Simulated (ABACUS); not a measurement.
**Run report: Nb, band-structure run (part 1 of 2)**

- system: Nb (Im-3m, 1 atom in the cell)
- method: Kohn-Sham DFT of a periodic cell, r2SCAN, SG15 ONCV 1.2 PBE, no spin polarisation (ABACUS 3.10.1)

The structure derives from an entry of the Crystallography Open Database.

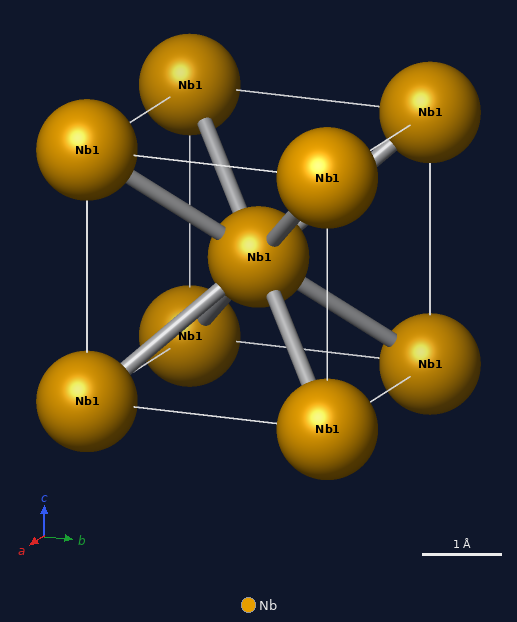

*The input geometry (ball-and-stick view of the cell 2 times as large as that of the calculation, set on its symmetry axes, seen slightly off an axis; atoms are numbered from 1 in the order of the input).*

Key numbers

- outcome: converged
- space group (tolerance 0.01 Å): Im-3m (229)
- electrons treated: 13
- free energy: −1553.1528 eV
- Fermi energy of the self-consistent step: 17.331 eV
- gap on the k-point mesh: none (metallic)
- pressure: −2.38 GPa
- largest force (length of the vector): under 0.001 eV/Å
- hardware: 4 threads of AMD EPYC (Zen 5), 16 GiB of memory available, shared host

Input file
```
INPUT_PARAMETERS
suffix              Nb
calculation         scf
basis_type          pw
pseudo_dir          ./
latname             bcc
symmetry            1
dft_functional      MGGA_X_R2SCAN+MGGA_C_R2SCAN
ecutwfc             95
pseudo_rcut         10
nspin               1
nbands              17
ks_solver           dav
smearing_method     fd
smearing_sigma      0.00367493
scf_thr             1e-08
scf_nmax            100
mixing_type         broyden
mixing_beta         0.7
cal_force           1
cal_stress          1
mixing_tau          1
out_chg             1
kpar                4
```

File STRU
```
ATOMIC_SPECIES
Nb 92.9064 Nb_ONCV_PBE-1.2.upf

LATTICE_CONSTANT
6.2888195701

ATOMIC_POSITIONS
Direct

Nb
0.0
1
0.0000000000 0.0000000000 0.0000000000 1 1 1
```

File KPT
```
K_POINTS
0
Gamma
7 7 7 0 0 0
```

Launched with:
```bash
OMP_NUM_THREADS=1 mpirun -np 4 abacus > log
```

The program's output
```
ABACUS v3.10.1

               Atomic-orbital Based Ab-initio Computation at UStc

 ------------------------------------------------------------------------------------

 READING GENERAL INFORMATION
                           global_out_dir = OUT.Nb/
                           global_in_card = INPUT
                               pseudo_dir = ./
                              orbital_dir =
                                    DSIZE = 4
                                    GSIZE = 1

 READING UNITCELL INFORMATION
                                    ntype = 1
                  lattice constant (Bohr) = 6.28882
              lattice constant (Angstrom) = 3.3279

 READING ATOM TYPE 1
                               atom label = Nb
                      L=0, number of zeta = 1
                      L=1, number of zeta = 1
                      L=2, number of zeta = 1
             number of atom for this type = 1

                        TOTAL ATOM NUMBER = 1
DIRECT COORDINATES
    atom                   x                   y                   z     mag                  vx                  vy                  vz
taud_Nb1            0.0000000000        0.0000000000        0.0000000000  0.0000        0.0000000000        0.0000000000        0.0000000000

                          Volume (Bohr^3) = 124.359
                             Volume (A^3) = 18.4281

 Lattice vectors: (Cartesian coordinate: in unit of a_0)
                 +0.5                +0.5                +0.5
                 -0.5                +0.5                +0.5
                 -0.5                -0.5                +0.5
 Reciprocal vectors: (Cartesian coordinate: in unit of 2 pi/a_0)
                   +1                  -0                  +1
                   -1                  +1                  -0
                   +0                  -1                  +1
 The esolver type has been set to : ksdft_pw

                PAO radial cut off (Bohr) = 10

 Read in pseudopotential file is Nb_ONCV_PBE-1.2.upf
                     pseudopotential type = NC
          exchange-correlation functional = PBE
                 nonlocal core correction = 0
                        valence electrons = 13
                                     lmax = 2
                           number of zeta = 0
                     number of projectors = 6
                           L of projector = 0
                           L of projector = 0
                           L of projector = 1
                           L of projector = 1
                           L of projector = 2
                           L of projector = 2
 XC functional updated to : MGGA_X_R2SCAN+MGGA_C_R2SCAN
          exchange-correlation functional = MGGA_X_R2SCAN+MGGA_C_R2SCAN
     initial pseudo atomic orbital number = 0

 SETUP THE ELECTRONS NUMBER
            electron number of element Nb = 13
      total electron number of element Nb = 13
            AUTOSET number of electrons:  = 13
                           occupied bands = 7
                                   NBANDS = 17
                                   NLOCAL = 9

%%%%%%%%%%%%%%%%%%%%%%%%%%%%%%%%%%%%%%%%%%%%%%%%%%%%%%%%%%%%%%%%%%%%%%%%%%%%%%%%%%%%%%%%%%%%%%%%%%%%%%%%%%
 Warning: the number of valence electrons in pseudopotential > 5 for Nb: [Kr] 4d4 5s1
 Pseudopotentials with additional electrons can yield (more) accurate outcomes, but may be less efficient.
 If you're confident that your chosen pseudopotential is appropriate, you can safely ignore this warning.
%%%%%%%%%%%%%%%%%%%%%%%%%%%%%%%%%%%%%%%%%%%%%%%%%%%%%%%%%%%%%%%%%%%%%%%%%%%%%%%%%%%%%%%%%%%%%%%%%%%%%%%%%%

 SETUP THE PLANE WAVE BASIS
 energy cutoff for charge/potential (unit:Ry) = 380
            fft grid for charge/potential = [ 36, 36, 36 ]
                        fft grid division = [ 1, 1, 1 ]
        big fft grid for charge/potential = [ 36, 36, 36 ]
                                     nbxx = 46656
                                     nrxx = 46656

 SETUP PLANE WAVES FOR CHARGE/POTENTIAL
                    number of plane waves = 15587
                         number of sticks = 841

 PARALLEL PW FOR CHARGE/POTENTIAL
     PROC   COLUMNS(POT)             PW
        1            841          15587
 --------------- sum -------------------
        1            841          15587
                            number of |g| = 176
                                  max |g| = 378
                                  min |g| = 0

----------- Double Check Mixing Parameters Begin ------------
mixing_type: broyden
mixing_beta: 0.7
mixing_gg0: 1
mixing_gg0_min: 0.1
mixing_ndim: 8
----------- Double Check Mixing Parameters End ------------

 LATTICE VECTORS: (CARTESIAN COORDINATE: IN UNIT OF A0)
                 +0.5                +0.5                +0.5
                 -0.5                +0.5                +0.5
                 -0.5                -0.5                +0.5
                       right hand lattice = 1
                                   NORM_A = 0.866025
                                   NORM_B = 0.866025
                                   NORM_C = 0.866025
                           ALPHA (DEGREE) = 70.5288
                           BETA  (DEGREE) = 109.471
                           GAMMA (DEGREE) = 70.5288

 The lattice vectors have been changed (STRU_SIMPLE.cif)

(for optimal symmetric configuration:)
                             BRAVAIS TYPE = 2
                     BRAVAIS LATTICE NAME = 02. Cubic I (body-centered)
                                    ibrav = 2
                                    IBRAV = 2
                                  BRAVAIS = BODY CENTERED CUBIC
                       LATTICE CONSTANT A = 1
Original cell was already a primitive cell.
                        ROTATION MATRICES = 48
              PURE POINT GROUP OPERATIONS = 48
                   SPACE GROUP OPERATIONS = 48
                              POINT GROUP = O_h
               POINT GROUP IN SPACE GROUP = O_h

 SETUP K-POINTS
                                    nspin = 1
                   Input type of k points = Monkhorst-Pack(Gamma)
                                   nkstot = 343
                       right hand lattice = 1
(for reciprocal lattice: )
                             BRAVAIS TYPE = 3
                     BRAVAIS LATTICE NAME = 03. Cubic F (face-centered)
                                    ibrav = 3
                       right hand lattice = 1
(for k-lattice: )
                             BRAVAIS TYPE = 3
                     BRAVAIS LATTICE NAME = 03. Cubic F (face-centered)
                                    ibrav = 3
                       right hand lattice = 1
                        ROTATION MATRICES = 48
                               nkstot_ibz = 20
K-POINTS REDUCTION ACCORDING TO SYMMETRY
     IBZ    DIRECT_X    DIRECT_Y    DIRECT_Z  WEIGHT  ibz2bz
       1  0.00000000  0.00000000  0.00000000  0.0029       0
       2  0.14285714  0.14285714  0.00000000  0.0350       1
       3  0.28571429  0.28571429  0.00000000  0.0350       2
       4  0.42857143  0.42857143  0.00000000  0.0350       3
       5  0.14285714  0.28571429  0.14285714  0.0700       9
       6  0.28571429  0.42857143  0.14285714  0.1399      10
       7  0.42857143 -0.14285714  0.42857143  0.0700      11
       8  0.42857143 -0.28571429  0.28571429  0.0700      18
       9  0.14285714  0.14285714  0.14285714  0.0175      57
      10  0.14285714  0.28571429  0.28571429  0.0700      58
      11  0.42857143  0.42857143  0.14285714  0.0700      59
      12  0.28571429  0.42857143  0.28571429  0.0700      66
      13  0.42857143 -0.28571429  0.42857143  0.0700      67
      14  0.14285714  0.42857143  0.14285714  0.0233      71
      15  0.42857143 -0.14285714  0.28571429  0.0700      78
      16  0.28571429 -0.28571429  0.28571429  0.0233      86
      17  0.28571429  0.28571429  0.28571429  0.0175     114
      18  0.28571429  0.42857143  0.42857143  0.0700     115
      19  0.42857143 -0.42857143  0.42857143  0.0233     123
      20  0.42857143  0.42857143  0.42857143  0.0175     171

                               nkstot now = 20
[... K-POINTS DIRECT COORDINATES: 20 rows ...]

           k-point number in this process = 5
       minimum distributed K point number = 5
[... stars of the k points ...]

[... K-POINTS CARTESIAN COORDINATES: 5 rows ...]

[... K-POINTS DIRECT COORDINATES: 5 rows ...]

 SETUP PLANE WAVES FOR WAVE FUNCTIONS
     energy cutoff for wavefunc (unit:Ry) = 95
              fft grid for wave functions = [ 36, 36, 36 ]
                    number of plane waves = 2315
                         number of sticks = 233

 PARALLEL PW FOR WAVE FUNCTIONS
     PROC   COLUMNS(POT)             PW
        1            233           2315
 --------------- sum -------------------
        1            233           2315

 SETUP NONLOCAL PSEUDOPOTENTIALS IN PLANE WAVE BASIS
 Nb non-local projectors:
 projector 1 L=0
 projector 2 L=0
 projector 3 L=1
 projector 4 L=1
 projector 5 L=2
 projector 6 L=2
      TOTAL NUMBER OF NONLOCAL PROJECTORS = 18

 Init Non-Local PseudoPotential table :
 Init Non-Local-Pseudopotential done.

                                     npwx = 1961

 -------------------------------------------
 SELF-CONSISTENT
 -------------------------------------------
                                 init_chg = atomic

 PW ALGORITHM --------------- ION=   1  ELEC=   1--------------------------------
 Notice: Threshold on eigenvalues was too large.
 hsover_error=0.13 > DRHO=0.0518254
 Origin diag ethr = 0.01
 New diag ethr = 0.000398657

 Density error is 0.0505945060935
                          Error Threshold = 0.000398656663179
----------------------------------------------------------
     Energy           Rydberg                 eV
----------------------------------------------------------
 E_KohnSham     -114.1295394884      -1552.8120471586
 E_Harris       -115.3942375675      -1570.0191472842
 E_Fermi        1.3028894820         17.7267208189
----------------------------------------------------------
```
